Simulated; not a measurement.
```
CELL_PARAMETERS angstrom
3.21547 0.00000 0.00000
-1.60773 2.78468 0.00000
0.00000 0.00000 4.98855
ATOMIC_POSITIONS crystal
Ag 0.66667 0.33333 0.28738
Ag 0.33333 0.66667 0.71262
O 0.00000 0.00000 0.00000
```

Space group P-3m1. The cell comes from a database of computed structures, not from a measurement.

The calculation used DFT PBE, scalar-relativistic, plane waves, PAW.

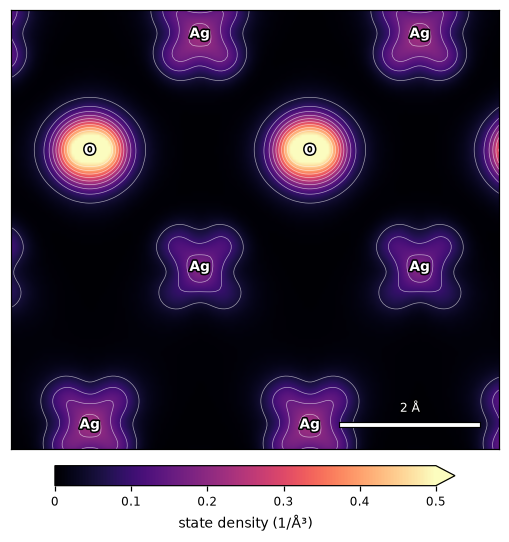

Ag₂O. Density of the Kohn–Sham states from −1.2 to 0.0 eV about the Fermi level (the filled states just under the Fermi level), scaled to one electron a cell: a map on the (101) plane of the conventional cell.

Core electrons are frozen (PAW), so the fields are smoothed inside the atomic spheres.

> Describe these states.

Projected on a minimal set of atomic orbitals (Löwdin), they are O 2p (55 %) and Ag 4d (40 %).
In space (atomic cells sized by Bader volumes) the density divides as Ag about 55 % and O about 45 %.

Of two timed runs behind this (inputs of 3 atoms), the shorter took 3.9 s of wall time and the longer 17 s, on one thread of Arm Neoverse V2. The hosts were shared, so the times are rough. The program was a development build.
